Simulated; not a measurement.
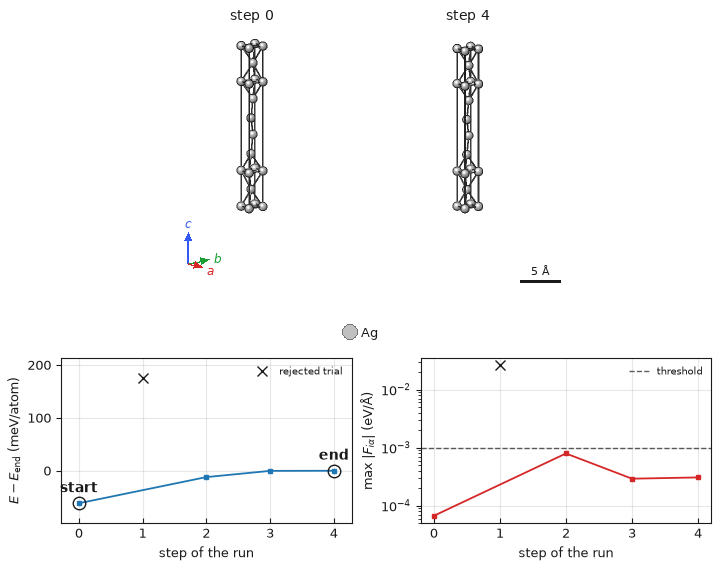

First and last geometry of a relaxation of solid Ag (set up in R-3m), with the history of the run. The picture is a ball-and-stick view of the conventional cell (3 times the calculation's cell), seen slightly off an axis. Lengths and directions refer to the drawn axes.

Case: relaxed at 18 GPa.

Level of theory: DFT LDA, scalar-relativistic, plane waves, PAW.

Input file:
```yaml
crystal:
  lattice:
    - [1.3931475613, 0.8043341193, 6.8409184881]
    - [-1.3931475613, 0.8043341193, 6.8409184881]
    - [0.0, -1.6086682393, 6.840918488]
  atoms:
    - { symbol: Ag, position: [0.0, 0.0, 0.0] }
    - { symbol: Ag, position: [0.7776742834, 0.7776742834, 0.7776742834] }
    - { symbol: Ag, position: [0.2223257166, 0.2223257166, 0.2223257166] }
basis:
  ecutwfc: 420
kpoints:
  mp_grid: { grid: [18, 18, 18] }
hamiltonian:
  xc: lda
scf:
  occupations: { method: fermi_dirac, width: 0.15 }
output:
  forces: true
  stress: true
  eigenvalues: true
relax:
  adjacent_minimum: "off"
  f_tol: 0.001
  max_steps: 60
  cell: { stress_tol: 0.02, p_target: 18.0 }
```

Run as
```bash
dft run input.yaml --threads 1 --pin off --max-ram 3072MiB --backend cpu --events-out ev --progress --plain --runs-dir out
```

### Read the history and describe the run.

The run was cut off at its time limit before the relaxation converged, so the last structure is only a point on the way. The energy rises by 61.5 meV per atom in 3 accepted moves (4 points after the start). With the target pressure of 18 GPa, the enthalpy E + pV changes by −29.5 meV per atom. The pressure goes from 6.99 to 18.00 GPa. The line search rejected the trial step at point 1 of the run, counted from 0. The atoms keep their places relative to the cell (all moves are under 0.005 Å). Cell: a = b 2.786 → 2.736 Å (−1.8 %), c 20.523 → 20.153 Å (−1.8 %). Volume −5.3 %. Among the contacts that change: Ag1–Ag1 2.786 → 2.736 Å. The space group stays R-3m (No. 166).

Cost: the LDA cell relaxation behind this (3 atoms in its input) was stopped at its time limit after 8.5 min of wall time on one thread of Intel Xeon at 2.5 GHz (Skylake/Cascade Lake), with a peak memory of 0.88 GiB. The host was shared, and the program was a development build.
